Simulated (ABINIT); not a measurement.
Run report: VSe2, phonon calculation (part 4 of 4)

Continued. System: VSe2 (P-3m1, 3 atoms in the cell). Method: Kohn-Sham DFT of a periodic cell, PBEsol, PseudoDojo NC SR PBEsol v0.4.1 standard, spin-polarised (ABINIT 10.8.3); cutoff 1061.24 eV, 6×6×4 k-mesh, fermi-dirac of 0.05 eV, collinear spins. The structure derives from an entry of the Crystallography Open Database.

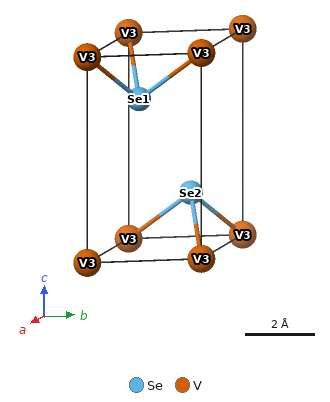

Fig. 1: The structure as given in the input (ball-and-stick view of the cell of the calculation, seen slightly off an axis; atoms are numbered from 1 in the order of the input). An atom can appear more than once, as a periodic image.

Output, continued:
```
     iter   2DEtotal(Ha)        deltaE(Ha) residm    vres2    difmagsph maxmagsph
-ETOT  1   162.01857970462     -1.305E+05 1.012E+02 3.207E+05 8.404E-01 8.404E-01
 ETOT  2   90.039155185472     -7.198E+01 2.975E+00 6.136E+05 4.709E+00 4.726E+00
 ETOT  3   346.82920353560      2.568E+02 2.220E-01 3.145E+06 1.604E+00 3.122E+00
 ETOT  4   16.509013061850     -3.303E+02 1.197E-01 6.118E+03 2.635E+00 5.757E+00
 ETOT  5   15.521121998945     -9.879E-01 4.497E-02 2.108E+03 4.003E-01 6.158E+00
 ETOT  6   15.227039311258     -2.941E-01 8.562E-03 1.043E+03 5.191E-01 5.639E+00
 ETOT  7   14.988647111228     -2.384E-01 1.072E-03 4.908E+02 7.990E-01 4.840E+00
 ETOT  8   14.714001151968     -2.746E-01 1.143E-03 1.148E+02 1.489E+00 3.351E+00
 ETOT  9   14.571388167680     -1.426E-01 1.419E-03 1.835E+01 1.574E+00 1.777E+00
 ETOT 10   14.547671339011     -2.372E-02 1.004E-03 2.274E+00 6.690E-01 1.108E+00
 ETOT 11   14.544209105343     -3.462E-03 4.648E-05 2.788E-01 2.945E-01 8.132E-01
 ETOT 12   14.544010322572     -1.988E-04 1.065E-05 3.718E-01 6.925E-02 7.439E-01
 ETOT 13   14.543951975300     -5.835E-05 3.481E-06 2.222E-02 2.363E-02 7.203E-01
 ETOT 14   14.543948853448     -3.122E-06 1.152E-06 8.722E-03 2.482E-03 7.178E-01
 ETOT 15   14.543947515400     -1.338E-06 4.398E-07 2.967E-03 8.490E-04 7.173E-01
 ETOT 16   14.543946987311     -5.281E-07 2.902E-07 6.667E-04 6.899E-04 7.168E-01
 ETOT 17   14.543946863474     -1.238E-07 9.153E-08 7.183E-05 4.056E-04 7.169E-01
 ETOT 18   14.543946850159     -1.332E-08 4.665E-08 1.342E-05 1.242E-04 7.168E-01
 ETOT 19   14.543946848486     -1.673E-09 1.200E-08 3.829E-06 4.507E-05 7.168E-01
 ETOT 20   14.543946846929     -1.557E-09 5.667E-09 2.703E-06 7.148E-05 7.167E-01
 ETOT 21   14.543946846186     -7.421E-10 1.261E-09 1.402E-06 7.464E-05 7.166E-01
 ETOT 22   14.543946844775     -1.412E-09 7.015E-10 3.193E-07 1.296E-04 7.165E-01
 ETOT 23   14.543946844353     -4.220E-10 1.174E-10 3.915E-08 8.470E-05 7.164E-01
 ETOT 24   14.543946843713     -6.403E-10 8.512E-11 3.731E-09 3.048E-05 7.164E-01

 At SCF step   24       vres2   =  3.73E-09 < tolvrs=  1.00E-08 =>converged.
 Integrated electronic and magnetization densities in atomic spheres:
 ------------------------------------------------------------------------------------------------------------
 Radius=ratsph(iatom), smearing ratsm=  0.0000. Diff(up-dn)=approximate z local magnetic moment.
    Atom    Radius    up_density   dn_density  Total(up+dn)  Diff(up-dn)
    1 Se   2.00000     0.293001    -0.412438     -0.119437     0.705439
    2 Se   2.00000    -0.057398     0.049462     -0.007936    -0.106860
    3  V   2.00000     0.501650     1.218027      1.719676    -0.716377
 ------------------------------------------------------------------------------------------------------------
  Sum:                 0.737253     0.855051      1.592304    -0.117798
 Total magnetization (from the atomic spheres):               -0.117798
 Total magnetization (exact up - dn):                          0.103880

================================================================================

 ----iterations are completed or convergence reached----

 Mean square residual over all n,k,spin=   10.674E-14; max=  85.121E-12

 2DEtotal=    0.1454394684E+02 Ha. Also 2DEtotal=    0.395760955105E+03 eV
    (2DErelax=   -1.3062741332E+05 Ha. 2DEnonrelax=    1.3064195726E+05 Ha)
    (  non-var. 2DEtotal :    1.4543935775E+01 Ha)

--------------------------------------------------------------------------------
 Perturbation wavevector (in red.coord.)   0.000000  0.000000  0.000000
 Perturbation : displacement of atom   3   along direction   1
 Found     2 symmetries that leave the perturbation invariant.
 symkpt : the number of k-points, thanks to the symmetries,
 is reduced to    42 .

--------------------------------------------------------------------------------

--------------------------------------------------------------------------------

 dfpt_looppert : total number of electrons, from k and k+q
  fully or partially occupied states are    4.500000E+01 and    4.500000E+01.
 Initialisation of the first-order wave-functions :
  ireadwf=   0

--- !BeginCycle
iteration_state: {dtset: 2, }
solver: {iscf: 7, nstep: 80, nline: 4, wfoptalg: 0, }
tolerances: {tolvrs: 1.00E-08, }
...

     iter   2DEtotal(Ha)        deltaE(Ha) residm    vres2    difmagsph maxmagsph
-ETOT  1   30.045354229888     -5.424E+03 3.560E+01 5.952E+04 1.690E-05 1.690E-05
 ETOT  2   5.0304619897105     -2.501E+01 4.753E-01 5.946E+03 7.523E-05 6.578E-05
 ETOT  3   2.7627871701742     -2.268E+00 7.675E-02 4.044E+02 3.399E-04 2.741E-04
 ETOT  4   2.6642961270134     -9.849E-02 2.744E-02 8.046E+01 1.401E-03 1.127E-03
 ETOT  5   2.6458617170709     -1.843E-02 4.179E-03 2.225E+01 5.129E-03 4.002E-03
 ETOT  6   2.6661574941316      2.030E-02 2.278E-03 2.230E+02 1.914E-02 1.514E-02
 ETOT  7   2.6426693726060     -2.349E-02 4.014E-04 2.358E-01 1.551E-02 3.726E-04
 ETOT  8   2.6426349888150     -3.438E-05 2.416E-04 4.720E-03 4.206E-04 4.794E-05
 ETOT  9   2.6426340617971     -9.270E-07 4.216E-05 7.599E-04 3.962E-05 8.315E-06
 ETOT 10   2.6426338695454     -1.923E-07 2.495E-05 6.331E-05 3.970E-06 4.345E-06
 ETOT 11   2.6426338556747     -1.387E-08 4.577E-06 3.871E-06 4.997E-06 2.215E-06
 ETOT 12   2.6426338553427     -3.320E-10 2.627E-06 2.444E-07 3.904E-06 4.557E-06
 ETOT 13   2.6426338551554     -1.874E-10 5.020E-07 5.550E-09 8.159E-07 5.373E-06

 At SCF step   13       vres2   =  5.55E-09 < tolvrs=  1.00E-08 =>converged.
 Integrated electronic and magnetization densities in atomic spheres:
 ------------------------------------------------------------------------------------------------------------
 Radius=ratsph(iatom), smearing ratsm=  0.0000. Diff(up-dn)=approximate z local magnetic moment.
    Atom    Radius    up_density   dn_density  Total(up+dn)  Diff(up-dn)
    1 Se   2.00000    -0.000007    -0.000004     -0.000012    -0.000003
    2 Se   2.00000    -0.000007    -0.000004     -0.000012    -0.000003
    3  V   2.00000     0.000007     0.000002      0.000010     0.000005
 ------------------------------------------------------------------------------------------------------------
  Sum:                -0.000007    -0.000006     -0.000014    -0.000001
 Total magnetization (from the atomic spheres):               -0.000001
 Total magnetization (exact up - dn):                          0.000002

================================================================================

 ----iterations are completed or convergence reached----

 Mean square residual over all n,k,spin=   52.972E-11; max=  50.205E-08

 2DEtotal=    0.2642633855E+01 Ha. Also 2DEtotal=    0.719097305393E+02 eV
    (2DErelax=   -5.4515600015E+03 Ha. 2DEnonrelax=    5.4542026353E+03 Ha)
    (  non-var. 2DEtotal :    2.6426293882E+00 Ha)

--------------------------------------------------------------------------------
 Perturbation wavevector (in red.coord.)   0.000000  0.000000  0.000000
 Perturbation : displacement of atom   3   along direction   3
 Found     6 symmetries that leave the perturbation invariant.
 symkpt : the number of k-points, thanks to the symmetries,
 is reduced to    20 .

--------------------------------------------------------------------------------

--------------------------------------------------------------------------------

 dfpt_looppert : total number of electrons, from k and k+q
  fully or partially occupied states are    4.500000E+01 and    4.500000E+01.
 Initialisation of the first-order wave-functions :
  ireadwf=   0

--- !BeginCycle
iteration_state: {dtset: 2, }
solver: {iscf: 7, nstep: 80, nline: 4, wfoptalg: 0, }
tolerances: {tolvrs: 1.00E-08, }
...

     iter   2DEtotal(Ha)        deltaE(Ha) residm    vres2    difmagsph maxmagsph
-ETOT  1   115.40544397700     -1.888E+04 1.128E+02 2.969E+05 5.146E-01 5.146E-01
 ETOT  2   30.676812941144     -8.473E+01 1.568E+00 2.970E+04 4.392E-01 7.543E-02
 ETOT  3   23.475316263547     -7.201E+00 1.151E-01 1.620E+04 1.914E-01 1.160E-01
 ETOT  4   22.306081664746     -1.169E+00 6.536E-02 2.896E+03 2.739E-02 8.999E-02
 ETOT  5   22.046491587849     -2.596E-01 1.839E-02 1.779E+03 1.593E-01 6.927E-02
 ETOT  6   22.093409839222      4.692E-02 9.282E-03 2.550E+03 9.809E-02 1.596E-01
 ETOT  7   21.799621028420     -2.938E-01 2.480E-02 2.904E+02 2.131E-01 3.594E-01
 ETOT  8   21.745292494202     -5.433E-02 1.203E-02 5.731E+01 2.088E-01 5.673E-01
 ETOT  9   21.731913470646     -1.338E-02 1.227E-02 2.808E+00 1.446E-01 7.119E-01
 ETOT 10   21.731358713541     -5.548E-04 2.084E-03 1.029E-01 2.688E-02 7.387E-01
 ETOT 11   21.731346959137     -1.175E-05 1.128E-03 6.912E-03 1.556E-03 7.403E-01
 ETOT 12   21.731346112659     -8.465E-07 2.290E-04 7.243E-04 2.945E-04 7.400E-01
 ETOT 13   21.731346008271     -1.044E-07 9.635E-05 4.997E-05 1.184E-04 7.399E-01
 ETOT 14   21.731346000118     -8.153E-09 2.438E-05 6.549E-06 2.217E-05 7.399E-01
 ETOT 15   21.731346003854      3.736E-09 8.227E-06 3.294E-05 4.557E-06 7.399E-01
 ETOT 16   21.731346000697     -3.158E-09 2.602E-06 8.683E-06 9.242E-06 7.399E-01
 ETOT 17   21.731345999813     -8.840E-10 7.111E-07 3.813E-07 9.285E-07 7.399E-01
 ETOT 18   21.731345999256     -5.566E-10 2.757E-07 2.113E-07 2.228E-06 7.399E-01
 ETOT 19   21.731345999656      4.002E-10 6.067E-08 7.987E-08 3.820E-06 7.399E-01
 ETOT 20   21.731345999965      3.092E-10 2.881E-08 1.335E-08 3.919E-06 7.399E-01
 ETOT 21   21.731345998754     -1.211E-09 5.128E-09 1.904E-09 1.916E-06 7.399E-01

 At SCF step   21       vres2   =  1.90E-09 < tolvrs=  1.00E-08 =>converged.
 Integrated electronic and magnetization densities in atomic spheres:
 ------------------------------------------------------------------------------------------------------------
 Radius=ratsph(iatom), smearing ratsm=  0.0000. Diff(up-dn)=approximate z local magnetic moment.
    Atom    Radius    up_density   dn_density  Total(up+dn)  Diff(up-dn)
    1 Se   2.00000    -1.403914    -0.664060     -2.067974    -0.739854
    2 Se   2.00000     1.403916     0.664064      2.067980     0.739852
    3  V   2.00000     0.000002    -0.000003     -0.000001     0.000004
 ------------------------------------------------------------------------------------------------------------
  Sum:                 0.000004     0.000002      0.000006     0.000003
 Total magnetization (from the atomic spheres):                0.000003
 Total magnetization (exact up - dn):                          0.000001

================================================================================

 ----iterations are completed or convergence reached----

 Mean square residual over all n,k,spin=   80.564E-13; max=  51.284E-10

 2DEtotal=    0.2173134600E+02 Ha. Also 2DEtotal=    0.591340049617E+03 eV
    (2DErelax=   -1.8970036214E+04 Ha. 2DEnonrelax=    1.8991767560E+04 Ha)
    (  non-var. 2DEtotal :    2.1731358565E+01 Ha)

================================================================================

 ---- first-order wavefunction calculations are completed ----

 ==> Compute Derivative Database <==

  Dynamical matrix, in cartesian coordinates,
   if specified in the inputs, asr has been imposed
     j1       j2             matrix element
  dir pert dir pert     real part    imaginary part

   1    1   1    1         0.0485335017         0.0000000000
   1    1   1    2        -0.0155703586        -0.0000000000
   1    1   1    3        -0.0329631431         0.0000000000

   2    1   2    1         0.0485335017         0.0000000000
   2    1   2    2        -0.0155703586        -0.0000000000
   2    1   2    3        -0.0329631431        -0.0000000000

   3    1   3    1         0.1084156430         0.0000000000
   3    1   3    2        -0.0273474814         0.0000000000
   3    1   3    3        -0.0810681616        -0.0000000000

   1    2   1    1        -0.0155703586         0.0000000000
   1    2   1    2         0.0485335017        -0.0000000000
   1    2   1    3        -0.0329631431         0.0000000000

   2    2   2    1        -0.0155703586         0.0000000000
   2    2   2    2         0.0485335017        -0.0000000000
   2    2   2    3        -0.0329631431         0.0000000000

   3    2   3    1        -0.0273474814        -0.0000000000
   3    2   3    2         0.1084156430         0.0000000000
   3    2   3    3        -0.0810681616        -0.0000000000

   1    3   1    1        -0.0329633840        -0.0000000000
   1    3   1    2        -0.0329633840        -0.0000000000
   1    3   1    3         0.0659267680         0.0000000000

   2    3   2    1        -0.0329633840         0.0000000000
   2    3   2    2        -0.0329633840        -0.0000000000
   2    3   2    3         0.0659267680         0.0000000000

   3    3   3    1        -0.0810681748         0.0000000000
   3    3   3    2        -0.0810681748         0.0000000000
   3    3   3    3         0.1621363497        -0.0000000000

  Phonon wavevector (reduced coordinates) :  0.00000  0.00000  0.00000
 Phonon energies in Hartree :
   0.000000E+00  0.000000E+00  0.000000E+00  6.673574E-04  6.673574E-04
   9.690032E-04  9.690032E-04  9.711969E-04  1.519620E-03
 Phonon frequencies in cm-1    :
   0.000000E+00  0.000000E+00  0.000000E+00  1.464680E+02  1.464680E+02
   2.126716E+02  2.126716E+02  2.131531E+02  3.335180E+02

== END DATASET(S) ==============================================================
================================================================================

 -outvars: echo values of variables after computation  --------
            acell      1.0000000000E+00  1.0000000000E+00  1.0000000000E+00 Bohr
           etotal1    -3.1602094809E+02
           etotal2     2.1731345999E+01
            fcart1    -5.6627381585E-29 -7.5195818204E-28 -3.0808083446E-03
                       1.1325476317E-28  1.1115903561E-27  3.0808083446E-03
                      -5.6627381585E-29 -3.5963217402E-28 -0.0000000000E+00
            fcart2     0.0000000000E+00  0.0000000000E+00  0.0000000000E+00
                       0.0000000000E+00  0.0000000000E+00  0.0000000000E+00
                       0.0000000000E+00  0.0000000000E+00  0.0000000000E+00
            rprim      6.3400311481E+00  0.0000000000E+00  0.0000000000E+00
                      -3.1700155741E+00  5.4906280351E+00  0.0000000000E+00
                       0.0000000000E+00  0.0000000000E+00  1.1591580048E+01
           strten1     1.1727959456E-04  1.1727959412E-04 -1.4245087892E-06
                       0.0000000000E+00  0.0000000000E+00  1.8291658694E-13
           strten2     0.0000000000E+00  0.0000000000E+00  0.0000000000E+00
                       0.0000000000E+00  0.0000000000E+00  0.0000000000E+00
           xangst      1.6774999988E+00  9.6850507592E-01  4.6004999969E+00
                      -1.7639274319E-11  1.9370101518E+00  1.5334999990E+00
                       0.0000000000E+00  0.0000000000E+00  0.0000000000E+00
             xred      6.6666666667E-01  3.3333333333E-01  7.5000000000E-01
                       3.3333333333E-01  6.6666666667E-01  2.5000000000E-01
                       0.0000000000E+00  0.0000000000E+00  0.0000000000E+00
 Calculation completed.
```

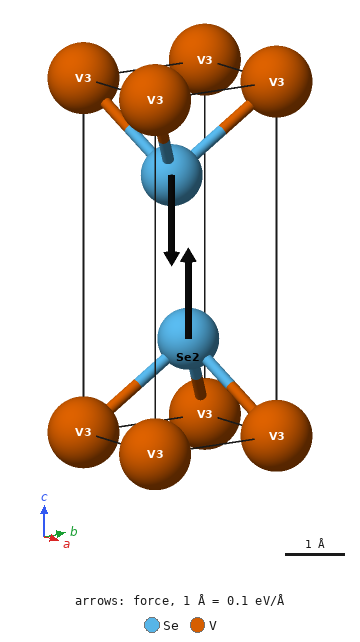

Fig. 2: Forces on the atoms as black arrows (ball-and-stick view of the cell of the calculation, seen slightly off an axis; atoms are numbered from 1 in the order of the input). The largest act on Se1, Se2 (0.16 eV/Å). The geometry is not a stationary point of this energy.

The run was set up as follows.

Input:
```
# Datasets
ndtset 2

# Pseudopotentials
pp_dirpath "./"
pseudos "Se.upf, V.upf"

# Structure
acell 3*1.0
rprim
     6.3400311481     0.0000000000     0.0000000000
    -3.1700155741     5.4906280351     0.0000000000
     0.0000000000     0.0000000000    11.5915800485
ntypat 2
znucl 34 23
natom 3
typat 1 1 2
xred
            2/3            1/3            3/4
            1/3            2/3            1/4
            0.0            0.0            0.0

# Plane-wave basis
ecut 39.0

# k points
ngkpt 6 6 4
nshiftk 1
shiftk 0.0 0.0 0.5

# Exchange and correlation
ixc -116133

# Bands and occupations
nband 32
occopt 3
tsmear 0.00183747

# Spin
nsppol 2
spinat
     0.0000000000     0.0000000000     0.0000000000
     0.0000000000     0.0000000000     0.0000000000
     0.0000000000     0.0000000000     2.0000000000

# SCF cycle
nstep 80

# Output
prteig 0
prtebands 0
prtwf 0
prtden 0
prtpot 0

# Dataset 1: ground state
kptopt1 1
tolvrs1 1.0e-15
prtwf1 1
tolwfr1 1.0e-14
nbdbuf1 4
nline1 6

# Dataset 2: response at q = 0 to atomic displacements
rfphon2 1
rfatpol2 1 3
rfdir2 1 1 1
getwfk2 1
kptopt2 2
nqpt2 1
qpt2 0.0 0.0 0.0
tolvrs2 1.0e-8
```

File mrgddb.in:
```
merged_DDB
VSe2
2
runo_DS1_DDB
runo_DS2_DDB
```

File anaddb.abi:
```
ddb_filepath "merged_DDB"
output_file "anaddb.abo"
outdata_prefix "ana"
asr 1
chneut 0
dipdip 0
dieflag 0
enunit 0
eivec 1
nph1l 1
qph1l 0.0 0.0 0.0 1.0
```

Launch command:
```bash
mpirun --bind-to none -np 4 abinit run.abi > log 2>&1
mrgddb < mrgddb.in > mrgddb.log 2>&1
anaddb anaddb.abi > anaddb.log 2>&1
```

Key numbers:

| quantity | value |
| --- | --- |
| outcome | converged |
| space group (tolerance 0.01 Å) | P-3m1 (164) |
| electrons treated | 45 |
| free energy | −8599.3681 eV |
| Fermi energy | 6.334 eV |
| net moment of the cell | 0.61 μB |
| pressure | −2.29 GPa |
| largest force (length of the vector) | 0.158 eV/Å |
| hardware | 4 threads of Intel Xeon @ 2.50GHz (Skylake/Cascade Lake), 32 GiB of memory available, shared host |
| wall time | 23 min (CPU time 1.5 h) |
| peak memory | 1.5 GiB |

Remarks:

Points of doubt noted for this run: atoms not at rest; k mesh coarse for metal response.
